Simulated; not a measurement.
Consider this structure.

```
Al Ru
1.0
     3.07336    0.00000    0.00000
     0.00000    3.07336    0.00000
     0.00000    0.00000   27.64816
Al Ru
6 4
Direct
  0.50000 0.50000 0.27378
  0.50000 0.50000 0.37226
  0.50000 0.50000 0.47162
  0.00000 0.00000 0.52838
  0.00000 0.00000 0.62774
  0.00000 0.00000 0.72622
  0.00000 0.00000 0.31636
  0.00000 0.00000 0.42587
  0.50000 0.50000 0.57413
  0.50000 0.50000 0.68364
```

Question: What does this file describe?

Answer: It has the composition Al3Ru2. The cell comprises 2 formula units: 6 Al, 4 Ru. Neighbours within bonding distance: Al 5 to 10 (mean 8.0) and Ru 8. Some metal-metal contacts may not be counted.

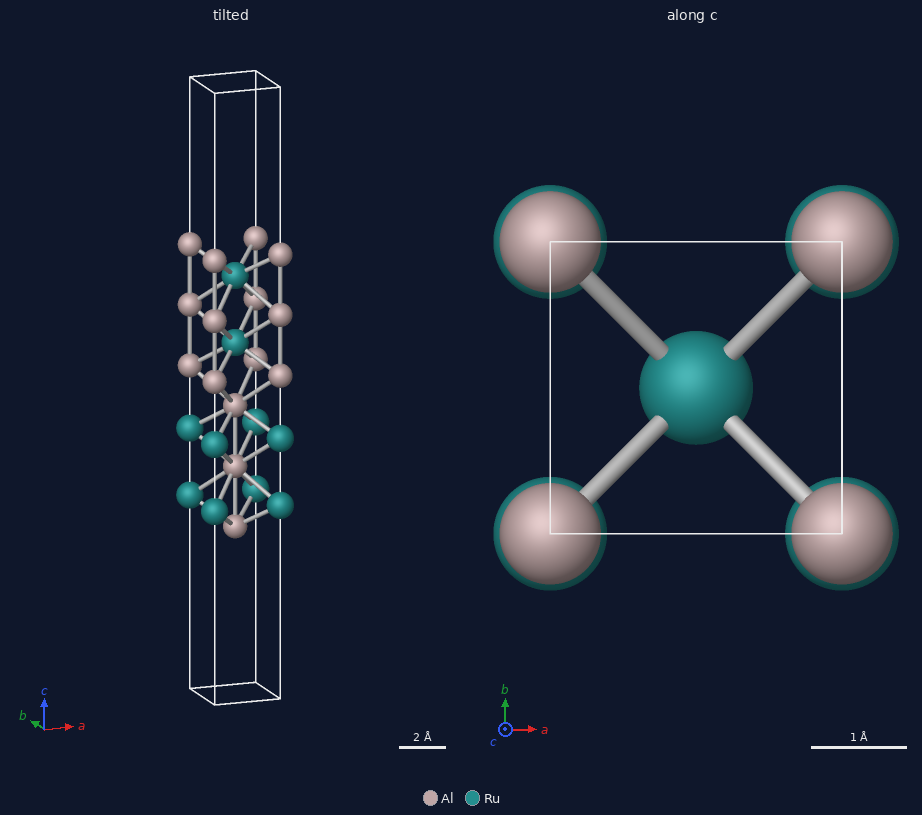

Ball-and-stick representation of a periodic structure, projected slightly off an axis and along the c axis. Thin lines show the simulation cell, with boundary atoms drawn in all their periodic places.

The structure comes from a structure based on an entry of the Materials Project, from which, or from its relaxed cell, a slab was cut. The atoms were relaxed in a fixed cell with the program, DFT PBEsol, scalar-relativistic, plane waves, PAW.

The PBEsol relaxation behind this (10 atoms in its input) took 69 s on one thread of Intel Xeon 6975P-C (Granite Rapids), with a peak memory of 0.6 GiB. Launch command: `dft run input.yaml --threads 1 --pin off --max-ram 2560MiB --backend cpu --events-out ev --progress --plain --runs-dir out`. The host was shared with other jobs. The program was a development build.
